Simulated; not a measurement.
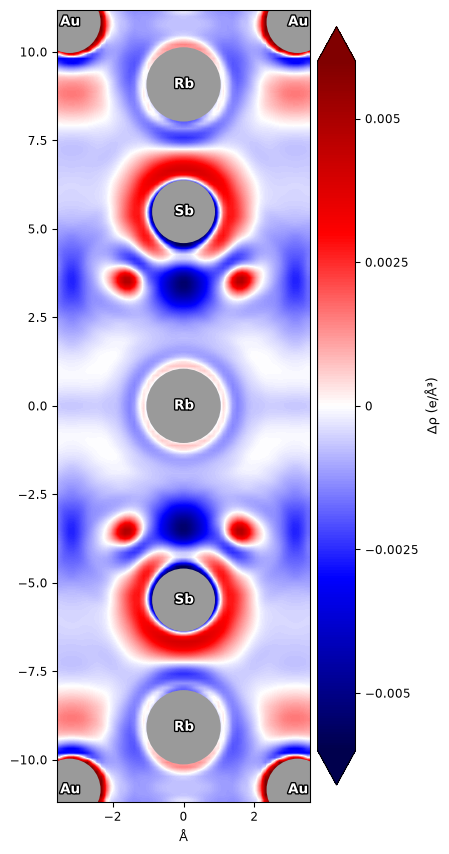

Rb3Sb2Au3: difference of two self-consistent densities at the same geometry, ρ(r2SCAN) − ρ(PBE), on the (010) plane of the conventional cell. Grey discs cover the cores, where the PAW densities can't be compared. Cores are masked to 1.0 Å (Rb), 0.9 Å (Sb) and 0.9 Å (Au).

Space group R-3m; not relaxed (largest force 0.8 eV/Å). Spin-orbit coupling, left out here, splits and shifts the levels of such heavy elements, by tenths of an eV up to several eV.

Both runs: unnamed code, scalar-relativistic, plane waves and PAW, same cutoff, k-points and PAW files (made with PBE).

### What differs between the two levels of theory?

Against PBE, and outside the masked cores, the largest gain lies at the edge of the masked core of Au, and the largest loss lies at the edge of the masked core of Sb.
- Bader charges are Rb +0.75, Sb −0.30 and Au −0.54 e with PBE and Rb +0.77, Sb −0.35 and Au −0.54 e with r2SCAN.
- At this volume the pressure is 3 GPa with PBE and 1 GPa with r2SCAN.
- The gap on the mesh is 1.11 eV with PBE and 1.33 eV with r2SCAN.

Of two timed runs behind this (inputs of 8 atoms), the shorter took 60 s of wall time and the longer 67 s, on 2 threads of Arm Neoverse V1. Launch command: `dft run input.yaml --threads 2 --pin off --max-ram 4096MiB --backend cpu --events-out ev --progress --plain --runs-dir out`. The hosts were shared with other jobs. The program was a development build.
